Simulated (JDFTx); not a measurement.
As: geometry relaxation (part 2 of 3)

The same run, continued: As (R-3m, 2 atoms in the cell); Kohn-Sham DFT of a periodic cell, PBE, SG15-PBE-1.2, no spin polarisation (JDFTx 1.7.0 (patched build)); cutoff 1088.45 eV, 3×3×3 k-mesh, fermi-dirac of 0.05 eV. The structure derives from an entry of the Crystallography Open Database.

Geometry of the input (Å; fractional positions):
```
1.8808  1.0859  3.5141
-1.8808  1.0859  3.5141
0.0000  -2.1718  3.5141
As 0.2260  0.2260  0.2260
As 0.7740  0.7740  0.7740
```

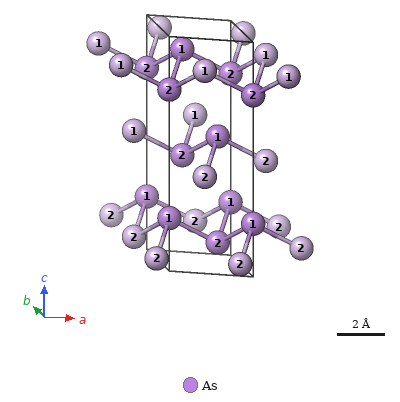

**Figure 1.** The structure as given in the input (ball-and-stick view of the cell 3 times as large as that of the calculation, set on its symmetry axes, seen slightly off an axis; neighbours outside the cell are drawn fainter; atoms are numbered from 1 in the order of the input). An atom can appear more than once, as a periodic image.

What the program printed, continued:
```
-------- Electronic minimization -----------
Will mix electronic density at each iteration.
	FillingsUpdate:  mu: +0.259070665  nElectrons: 10.000000
	FillingsUpdate:  mu: +0.243120148  nElectrons: 10.000000
SCF: Cycle:  0   F: -12.686701940304305   dF: -1.898e-03   |Residual|: 1.556e-02   |deigs|: 2.991e-04
	FillingsUpdate:  mu: +0.244170774  nElectrons: 10.000000
SCF: Cycle:  1   F: -12.686807065735664   dF: -1.051e-04   |Residual|: 8.456e-03   |deigs|: 1.104e-03
	FillingsUpdate:  mu: +0.245468825  nElectrons: 10.000000
SCF: Cycle:  2   F: -12.686847749096904   dF: -4.068e-05   |Residual|: 1.013e-03   |deigs|: 1.293e-03
	FillingsUpdate:  mu: +0.245436978  nElectrons: 10.000000
SCF: Cycle:  3   F: -12.686848260585530   dF: -5.115e-07   |Residual|: 3.586e-04   |deigs|: 6.631e-05
	FillingsUpdate:  mu: +0.245507523  nElectrons: 10.000000
SCF: Cycle:  4   F: -12.686848339647149   dF: -7.906e-08   |Residual|: 1.257e-04   |deigs|: 6.631e-05
	FillingsUpdate:  mu: +0.245497855  nElectrons: 10.000000
SCF: Cycle:  5   F: -12.686848349326311   dF: -9.679e-09   |Residual|: 2.472e-05   |deigs|: 1.212e-05
	FillingsUpdate:  mu: +0.245498489  nElectrons: 10.000000
SCF: Cycle:  6   F: -12.686848350624798   dF: -1.298e-09   |Residual|: 9.712e-06   |deigs|: 1.531e-06
	FillingsUpdate:  mu: +0.245498518  nElectrons: 10.000000
SCF: Cycle:  7   F: -12.686848350748061   dF: -1.233e-10   |Residual|: 6.431e-06   |deigs|: 4.730e-07
	FillingsUpdate:  mu: +0.245499080  nElectrons: 10.000000
SCF: Cycle:  8   F: -12.686848350822244   dF: -7.418e-11   |Residual|: 9.369e-07   |deigs|: 6.566e-07
SCF: Converged (|Delta E|<1.000000e-09 for 2 iters).

Setting wave functions to eigenvectors of Hamiltonian
# Lattice vectors:
R =
[      3.65914     -3.65914            0  ]
[       2.1126       2.1126     -4.22521  ]
[      6.59355      6.59355      6.59355  ]
unit cell volume = 305.821

# Strain tensor in Cartesian coordinates:
[    0.0295278            0            0  ]
[            0    0.0295278  3.62642e-14  ]
[            0  3.66252e-14  -0.00708737  ]

# Stress tensor in Cartesian coordinates [Eh/a0^3]:
[ -2.30675e-05            0            0  ]
[            0 -2.30675e-05            0  ]
[            0            0  6.42904e-05  ]

# Ionic positions in lattice coordinates:
ion As   0.225564627439155   0.225564627439155   0.225564627439166 1
ion As   0.774435372560845   0.774435372560845   0.774435372560835 1

# Forces in Cartesian coordinates:
force As   0.000000000000000  -0.000000000000000  -0.001357495878678 1
force As  -0.000000000000000   0.000000000000000   0.001357495878678 1

# Energy components:
   Eewald =      -13.0830968214883381
       EH =        0.7634259375887689
     Eloc =       -4.5028543928468840
      Enl =        3.2231501877833706
      Exc =       -3.1107415901073585
       KE =        4.0232683309704527
-------------------------------------
     Etot =      -12.6868483480999892
       TS =        0.0000000027222540
-------------------------------------
        F =      -12.6868483508222436

LatticeMinimize: Iter:   3  F: -12.686848350822244  |grad|_K:  3.843e-03  alpha:  1.000e+00  linmin: -4.976e-01

-------- Electronic minimization -----------
Will mix electronic density at each iteration.
	FillingsUpdate:  mu: +0.245499080  nElectrons: 10.000000
	FillingsUpdate:  mu: +0.241794374  nElectrons: 10.000000
SCF: Cycle:  0   F: -12.686963653606201   dF: -1.277e-03   |Residual|: 1.104e-02   |deigs|: 2.313e-04
	FillingsUpdate:  mu: +0.242129104  nElectrons: 10.000000
SCF: Cycle:  1   F: -12.687036058866269   dF: -7.241e-05   |Residual|: 5.873e-03   |deigs|: 5.005e-04
	FillingsUpdate:  mu: +0.242509986  nElectrons: 10.000000
SCF: Cycle:  2   F: -12.687058271916134   dF: -2.221e-05   |Residual|: 1.041e-03   |deigs|: 5.096e-04
	FillingsUpdate:  mu: +0.242517425  nElectrons: 10.000000
SCF: Cycle:  3   F: -12.687058786331626   dF: -5.144e-07   |Residual|: 3.163e-04   |deigs|: 4.907e-05
	FillingsUpdate:  mu: +0.242546351  nElectrons: 10.000000
SCF: Cycle:  4   F: -12.687058891913413   dF: -1.056e-07   |Residual|: 1.295e-04   |deigs|: 3.280e-05
	FillingsUpdate:  mu: +0.242539915  nElectrons: 10.000000
SCF: Cycle:  5   F: -12.687058902307010   dF: -1.039e-08   |Residual|: 2.112e-05   |deigs|: 6.940e-06
	FillingsUpdate:  mu: +0.242538696  nElectrons: 10.000000
SCF: Cycle:  6   F: -12.687058903810279   dF: -1.503e-09   |Residual|: 1.354e-05   |deigs|: 2.163e-06
	FillingsUpdate:  mu: +0.242539253  nElectrons: 10.000000
SCF: Cycle:  7   F: -12.687058904073435   dF: -2.632e-10   |Residual|: 6.025e-06   |deigs|: 4.777e-07
	FillingsUpdate:  mu: +0.242539731  nElectrons: 10.000000
SCF: Cycle:  8   F: -12.687058904182768   dF: -1.093e-10   |Residual|: 9.481e-07   |deigs|: 5.730e-07
SCF: Converged (|Delta E|<1.000000e-09 for 2 iters).

Setting wave functions to eigenvectors of Hamiltonian
# Lattice vectors:
R =
[       3.6909      -3.6909            0  ]
[      2.13094      2.13094     -4.26189  ]
[      6.52208      6.52208      6.52208  ]
unit cell volume = 307.781

# Strain tensor in Cartesian coordinates:
[    0.0384654            0            0  ]
[            0    0.0384654  9.24267e-14  ]
[            0  9.43084e-14   -0.0178504  ]

# Stress tensor in Cartesian coordinates [Eh/a0^3]:
[  1.13059e-05            0            0  ]
[            0  1.13059e-05            0  ]
[            0            0  4.12087e-05  ]

# Ionic positions in lattice coordinates:
ion As   0.224546680376070   0.224546680376070   0.224546680376105 1
ion As   0.775453319623930   0.775453319623930   0.775453319623895 1

# Forces in Cartesian coordinates:
force As  -0.000000000000000  -0.000000000000000   0.001126982456520 1
force As   0.000000000000000  -0.000000000000000  -0.001126982456520 1

# Energy components:
   Eewald =      -13.0508964078812628
       EH =        0.7693850753085425
     Eloc =       -4.5353257154480220
      Enl =        3.2215930833098061
      Exc =       -3.1075084528512655
       KE =        4.0156935174494057
-------------------------------------
     Etot =      -12.6870589001127954
       TS =        0.0000000040699732
-------------------------------------
        F =      -12.6870589041827682

LatticeMinimize: Iter:   4  F: -12.687058904182768  |grad|_K:  2.600e-03  alpha:  1.000e+00  linmin: -7.041e-02

-------- Electronic minimization -----------
Will mix electronic density at each iteration.
	FillingsUpdate:  mu: +0.242539731  nElectrons: 10.000000
	FillingsUpdate:  mu: +0.249954281  nElectrons: 10.000000
SCF: Cycle:  0   F: -12.687013263020901   dF: -4.002e-04   |Residual|: 9.919e-03   |deigs|: 5.960e-05
	FillingsUpdate:  mu: +0.249319379  nElectrons: 10.000000
SCF: Cycle:  1   F: -12.687104320585824   dF: -9.106e-05   |Residual|: 5.079e-03   |deigs|: 8.061e-04
	FillingsUpdate:  mu: +0.248630914  nElectrons: 10.000000
[... 4 further cycles ...]
SCF: Cycle:  6   F: -12.687135235086444   dF: -7.974e-10   |Residual|: 8.595e-06   |deigs|: 3.279e-06
	FillingsUpdate:  mu: +0.248537548  nElectrons: 10.000000
SCF: Cycle:  7   F: -12.687135235248135   dF: -1.617e-10   |Residual|: 4.113e-06   |deigs|: 3.741e-07
SCF: Converged (|Delta E|<1.000000e-09 for 2 iters).

Setting wave functions to eigenvectors of Hamiltonian
# Lattice vectors:
R =
[       3.6791      -3.6791            0  ]
[      2.12413      2.12413     -4.24826  ]
[      6.48242      6.48242      6.48242  ]
unit cell volume = 303.956

# Strain tensor in Cartesian coordinates:
[    0.0351437            0            0  ]
[            0    0.0351437  1.22985e-13  ]
[            0  1.26163e-13   -0.0238224  ]

# Stress tensor in Cartesian coordinates [Eh/a0^3]:
[ -1.31652e-05            0            0  ]
[            0 -1.31652e-05            0  ]
[            0            0  2.12928e-05  ]

# Ionic positions in lattice coordinates:
ion As   0.225042772349377   0.225042772349377   0.225042772349400 1
ion As   0.774957227650623   0.774957227650623   0.774957227650600 1

# Forces in Cartesian coordinates:
force As   0.000000000000000  -0.000000000000000   0.000868687810640 1
force As  -0.000000000000000   0.000000000000000  -0.000868687810640 1

# Energy components:
   Eewald =      -13.1139051505242250
       EH =        0.7519581188767253
     Eloc =       -4.4629838434519549
      Enl =        3.2243953962156509
      Exc =       -3.1128229680629347
       KE =        4.0262232147579828
-------------------------------------
     Etot =      -12.6871352321887549
       TS =        0.0000000030593800
-------------------------------------
        F =      -12.6871352352481352

LatticeMinimize: Iter:   5  F: -12.687135235248135  |grad|_K:  1.787e-03  alpha:  1.000e+00  linmin: -2.248e-01

-------- Electronic minimization -----------
Will mix electronic density at each iteration.
	FillingsUpdate:  mu: +0.248537548  nElectrons: 10.000000
	FillingsUpdate:  mu: +0.250443995  nElectrons: 10.000000
SCF: Cycle:  0   F: -12.687074754455312   dF: -2.321e-04   |Residual|: 7.552e-03   |deigs|: 4.285e-05
	FillingsUpdate:  mu: +0.250195304  nElectrons: 10.000000
SCF: Cycle:  1   F: -12.687150046575301   dF: -7.529e-05   |Residual|: 3.648e-03   |deigs|: 4.744e-04
	FillingsUpdate:  mu: +0.249947713  nElectrons: 10.000000
[... 4 further cycles ...]
SCF: Cycle:  6   F: -12.687172569895802   dF: -8.812e-10   |Residual|: 8.710e-06   |deigs|: 3.048e-06
	FillingsUpdate:  mu: +0.249893530  nElectrons: 10.000000
SCF: Cycle:  7   F: -12.687172570050969   dF: -1.552e-10   |Residual|: 2.020e-06   |deigs|: 9.617e-07
SCF: Converged (|Delta E|<1.000000e-09 for 2 iters).

Setting wave functions to eigenvectors of Hamiltonian
# Lattice vectors:
R =
[       3.6829      -3.6829            0  ]
[      2.12632      2.12632     -4.25264  ]
[      6.45202      6.45202      6.45202  ]
unit cell volume = 303.155

# Strain tensor in Cartesian coordinates:
[    0.0362124            0            0  ]
[            0    0.0362124  1.47036e-13  ]
[            0  1.50989e-13   -0.0284003  ]

# Stress tensor in Cartesian coordinates [Eh/a0^3]:
[ -5.99639e-06            0            0  ]
[            0 -5.99639e-06            0  ]
[            0            0  1.54805e-05  ]

# Ionic positions in lattice coordinates:
ion As   0.225533125517026   0.225533125517026   0.225533125517038 1
ion As   0.774466874482974   0.774466874482974   0.774466874482962 1

# Forces in Cartesian coordinates:
force As   0.000000000000000  -0.000000000000000  -0.000330231538402 1
force As  -0.000000000000000   0.000000000000000   0.000330231538402 1

# Energy components:
   Eewald =      -13.1350382080964412
       EH =        0.7422885329129663
     Eloc =       -4.4312006407390383
      Enl =        3.2242623817826770
      Exc =       -3.1126867500077418
       KE =        4.0252021167256453
-------------------------------------
     Etot =      -12.6871725674219356
       TS =        0.0000000026290323
-------------------------------------
        F =      -12.6871725700509685

LatticeMinimize: Iter:   6  F: -12.687172570050969  |grad|_K:  9.331e-04  alpha:  1.000e+00  linmin: -2.525e-01

-------- Electronic minimization -----------
Will mix electronic density at each iteration.
	FillingsUpdate:  mu: +0.249893530  nElectrons: 10.000000
	FillingsUpdate:  mu: +0.249592591  nElectrons: 10.000000
SCF: Cycle:  0   F: -12.687177923827763   dF: -9.174e-06   |Residual|: 1.033e-03   |deigs|: 1.693e-06
	FillingsUpdate:  mu: +0.249623172  nElectrons: 10.000000
SCF: Cycle:  1   F: -12.687178920757681   dF: -9.969e-07   |Residual|: 5.298e-04   |deigs|: 4.977e-05
	FillingsUpdate:  mu: +0.249652276  nElectrons: 10.000000
[... 3 further cycles ...]
SCF: Cycle:  5   F: -12.687179183004055   dF: -1.453e-10   |Residual|: 3.006e-06   |deigs|: 3.397e-07
	FillingsUpdate:  mu: +0.249656231  nElectrons: 10.000000
SCF: Cycle:  6   F: -12.687179183029945   dF: -2.589e-11   |Residual|: 6.893e-07   |deigs|: 1.657e-07
SCF: Converged (|Delta E|<1.000000e-09 for 2 iters).

Setting wave functions to eigenvectors of Hamiltonian
# Lattice vectors:
R =
[      3.68542     -3.68542            0  ]
[      2.12778      2.12778     -4.25556  ]
[      6.44636      6.44636      6.44636  ]
unit cell volume = 303.305

# Strain tensor in Cartesian coordinates:
[    0.0369229            0            0  ]
[            0    0.0369229  1.51666e-13  ]
[            0  1.55708e-13   -0.0292524  ]

# Stress tensor in Cartesian coordinates [Eh/a0^3]:
[  -3.4636e-06            0            0  ]
[            0  -3.4636e-06            0  ]
[            0            0  1.33737e-05  ]

# Ionic positions in lattice coordinates:
ion As   0.225432309214703   0.225432309214703   0.225432309214717 1
ion As   0.774567690785297   0.774567690785297   0.774567690785283 1

# Forces in Cartesian coordinates:
force As   0.000000000000000   0.000000000000000  -0.000084346663866 1
force As  -0.000000000000000   0.000000000000000   0.000084346663866 1

# Energy components:
   Eewald =      -13.1323300825643994
       EH =        0.7428966980699717
     Eloc =       -4.4341406565824286
      Enl =        3.2241596113074782
      Exc =       -3.1124647911645176
       KE =        4.0247000406547802
-------------------------------------
     Etot =      -12.6871791802791147
       TS =        0.0000000027508310
-------------------------------------
        F =      -12.6871791830299454

LatticeMinimize: Iter:   7  F: -12.687179183029945  |grad|_K:  6.630e-04  alpha:  1.000e+00  linmin: -4.037e-01

-------- Electronic minimization -----------
Will mix electronic density at each iteration.
	FillingsUpdate:  mu: +0.249656231  nElectrons: 10.000000
	FillingsUpdate:  mu: +0.250072346  nElectrons: 10.000000
SCF: Cycle:  0   F: -12.687185089618174   dF: -1.175e-05   |Residual|: 9.507e-04   |deigs|: 1.874e-06
	FillingsUpdate:  mu: +0.250033769  nElectrons: 10.000000
SCF: Cycle:  1   F: -12.687185561015561   dF: -4.714e-07   |Residual|: 5.307e-04   |deigs|: 5.159e-05
	FillingsUpdate:  mu: +0.249989607  nElectrons: 10.000000
[... 2 further cycles ...]
SCF: Cycle:  4   F: -12.687185710597408   dF: -8.715e-10   |Residual|: 1.403e-05   |deigs|: 2.927e-06
	FillingsUpdate:  mu: +0.249988201  nElectrons: 10.000000
SCF: Cycle:  5   F: -12.687185710725185   dF: -1.278e-10   |Residual|: 3.930e-06   |deigs|: 1.108e-06
SCF: Converged (|Delta E|<1.000000e-09 for 2 iters).

Setting wave functions to eigenvectors of Hamiltonian
# Lattice vectors:
R =
[      3.68721     -3.68721            0  ]
[      2.12881      2.12881     -4.25762  ]
[      6.43578      6.43578      6.43578  ]
unit cell volume = 303.101

# Strain tensor in Cartesian coordinates:
[    0.0374257            0            0  ]
[            0    0.0374257  1.60116e-13  ]
[            0  1.64365e-13   -0.0308455  ]

# Stress tensor in Cartesian coordinates [Eh/a0^3]:
[ -2.46257e-06            0            0  ]
[            0 -2.46257e-06            0  ]
[            0            0  9.27882e-06  ]

# Ionic positions in lattice coordinates:
ion As   0.225409422758878   0.225409422758878   0.225409422758892 1
ion As   0.774590577241122   0.774590577241122   0.774590577241108 1

# Forces in Cartesian coordinates:
force As  -0.000000000000000   0.000000000000000   0.000043724983597 1
force As   0.000000000000000   0.000000000000000  -0.000043724983597 1

# Energy components:
   Eewald =      -13.1360583191967368
       EH =        0.7414869685345807
     Eloc =       -4.4292025386322900
      Enl =        3.2242678059771586
      Exc =       -3.1126561500591956
       KE =        4.0249765254363776
-------------------------------------
     Etot =      -12.6871857079401078
       TS =        0.0000000027850779
-------------------------------------
        F =      -12.6871857107251849

LatticeMinimize: Iter:   8  F: -12.687185710725185  |grad|_K:  4.577e-04  alpha:  1.000e+00  linmin: -9.356e-01

-------- Electronic minimization -----------
Will mix electronic density at each iteration.
	FillingsUpdate:  mu: +0.249988201  nElectrons: 10.000000
	FillingsUpdate:  mu: +0.250743786  nElectrons: 10.000000
SCF: Cycle:  0   F: -12.687188566048929   dF: -2.323e-05   |Residual|: 1.575e-03   |deigs|: 3.558e-06
	FillingsUpdate:  mu: +0.250673523  nElectrons: 10.000000
SCF: Cycle:  1   F: -12.687190237072494   dF: -1.671e-06   |Residual|: 8.466e-04   |deigs|: 1.014e-04
	FillingsUpdate:  mu: +0.250591930  nElectrons: 10.000000
[... 3 further cycles ...]
SCF: Cycle:  5   F: -12.687190892434831   dF: -6.012e-10   |Residual|: 3.283e-06   |deigs|: 1.175e-06
	FillingsUpdate:  mu: +0.250584595  nElectrons: 10.000000
SCF: Cycle:  6   F: -12.687190892497382   dF: -6.255e-11   |Residual|: 2.117e-06   |deigs|: 4.320e-07
SCF: Converged (|Delta E|<1.000000e-09 for 2 iters).

Setting wave functions to eigenvectors of Hamiltonian
# Lattice vectors:
R =
[      3.68919     -3.68919            0  ]
[      2.12996      2.12996     -4.25991  ]
[      6.42105      6.42105      6.42105  ]
unit cell volume = 302.733
```

Command: `jdftx -c 1 -i As.in -o As.out`.
